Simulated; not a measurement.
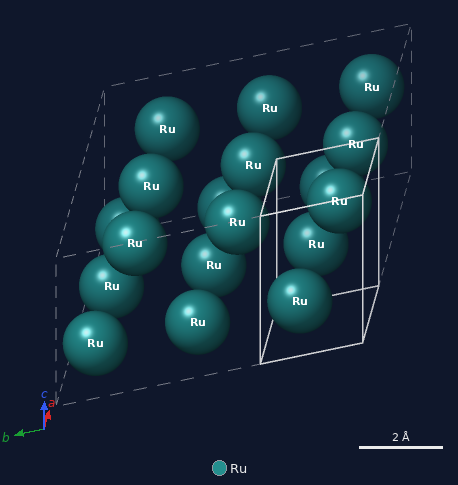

The image is a spheres-only drawing of a crystal, viewed from a general direction. The solid box is one conventional unit cell, and 3×3×1 cells are shown.

Write a short crystallographic description.

- The element is ruthenium.
- It belongs to space group P6_3/mmc (No. 194) and has a primitive hexagonal lattice.
- The arrangement is known as hexagonal close-packed (Mg type).
- The cell holds two atoms.
- About every Ru there are twelve Ru in an anticuboctahedral arrangement at about 2.6 to 2.7 Å.

The structure was taken from a structure as deposited in the Crystallography Open Database. The cell was then strained or its atoms displaced on purpose. The program was used for an electronic-structure calculation on it.

At this level of theory the cell isn't at rest (compressed, at 29 GPa), so its distances can differ from those at equilibrium, the more so the softer the solid.

Timing: the run behind this (2 atoms in its input) took 4.1 s (wall time) on one thread of Arm Neoverse V2, with a peak memory of 0.35 GiB. The host was shared with other jobs. The program was a development build.
